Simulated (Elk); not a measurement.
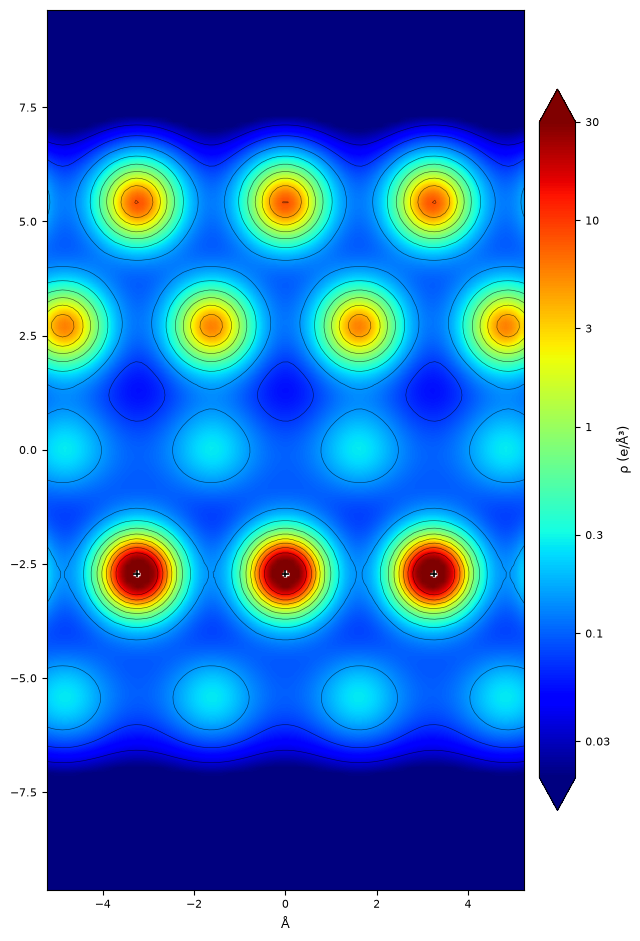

The total electron density on a plane through atoms (crosses mark nuclei in the plane).

Level of theory: Kohn-Sham DFT of a periodic cell, PBE, APW+lo in Elk.

Candidates:
A. Au (slab), a = 2.89 Å, b = 2.89 Å, c = 24.45 Å, α = 90.00°, β = 90.00°, γ = 120.00°. Not relaxed (largest force component 0.4 eV/Å).
B. In (slab), a = 3.25 Å, b = 3.38 Å, c = 25.87 Å, α = 90.00°, β = 90.00°, γ = 118.78°. 
C. Ta (slab), a = 2.98 Å, b = 2.98 Å, c = 24.75 Å, α = 90.00°, β = 90.00°, γ = 120.00°. 

> Which candidate gave the map?

Candidate B: In on the (010) plane of the calculation cell, a cut from vacuum to vacuum, which holds In. In–In (3.25 Å): the density is about 0.15 e/Å³ at the midpoint.

Run times: 3 timed runs behind this (PBE single point; inputs of 5 atoms) took 44 to 71 s of wall time each, on 8 threads of Arm Neoverse V1 or Arm Neoverse V2. The hosts were shared with other jobs, which can slow a run.
